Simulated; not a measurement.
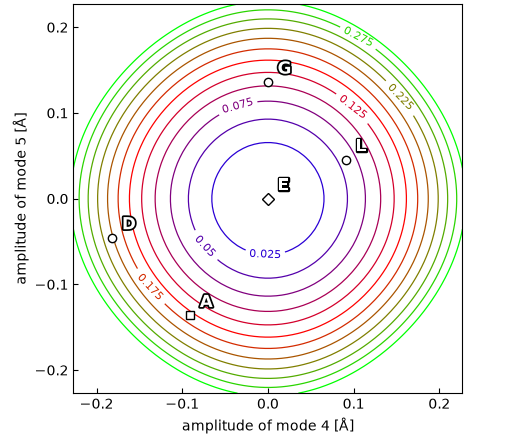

InP (F-43m, No. 216; 2 atoms in the cell). The energy is mapped over two normal modes frozen in (zone-centre modes of the 2-atom cell of this scan). The first coordinate is: amplitude of mode 4 (284 cm⁻¹), largest displacement; the second: amplitude of mode 5 (284 cm⁻¹), largest displacement. Nothing is relaxed (the cell and all other modes fixed). Grid: 11 × 11 points; 21 points were computed and 100 follow by symmetry. Points are written as (first, second). Energies are in eV per cell, from the lowest grid point. The calculation used DFT PBE, scalar-relativistic, plane waves, PAW. Settings: cutoff 420 eV, k-mesh 10×10×10, gaussian smearing 0.05 eV, no spin polarisation.

In the figure: contour lines labelled in eV (none above 0.3), lettered points. Between grid points the surface is interpolated.

### Is L the lowest point of the computed grid?

No. L lies 0.060 eV above the lowest grid point, which is at (0.000 Å, 0.000 Å).

### What kind of point is each of A, D, E, G, L: minimum, saddle, maximum or slope?

A: on a slope; D: on a slope; E: minimum; G: on a slope; L: on a slope. (In these two coordinates alone; a stationary point may lie a little off the grid point.)

### Rank the lettered points by energy, lowest first.

E (0.000 eV), L (0.060 eV), G (0.107 eV), A (0.158 eV), D (0.202 eV).

PAW datasets: the set soft_1.

Run time: the run behind this (2 atoms in its input) needed 2.8 min of wall time on one thread of AMD EPYC 9R45 (Zen 5). Command: `dft run input.yaml --threads 1 --pin off --max-ram 2048MiB --backend cpu --events-out ev --progress --plain --runs-dir out`. The host was shared, so the time is rough. The program was a development build.
